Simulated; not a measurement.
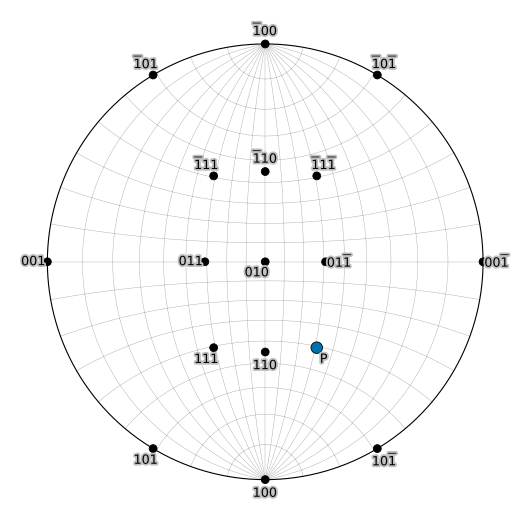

Crystal: RbO2, the geometry relaxed with the program, DFT PBE, scalar-relativistic, plane waves, PAW. Stereographic projection of plane normals (upper hemisphere) centred on (0 1 0). Symmetry computed with spglib at a tolerance of 0.002 Å; standard conventional cell.

a = 4.196 Å, b = 4.196 Å, c = 6.993 Å, α = 90.00°, β = 90.00°, γ = 90.00°.

Q: Index the pole marked P.

A: P is (1 1 −1), 49.4° from the centre.

Q: What is the angle between the normals of (1 0 0) and (0 0 1), and what are their d_hkl = 1/|g|?

A: 90.0°; d = 4.196 Å and 6.993 Å.

Cost: the PBE cell relaxation behind this (3 atoms in its input) took 2.8 min on one thread of Arm Neoverse N1. The host was shared with other jobs. The program was a development build.
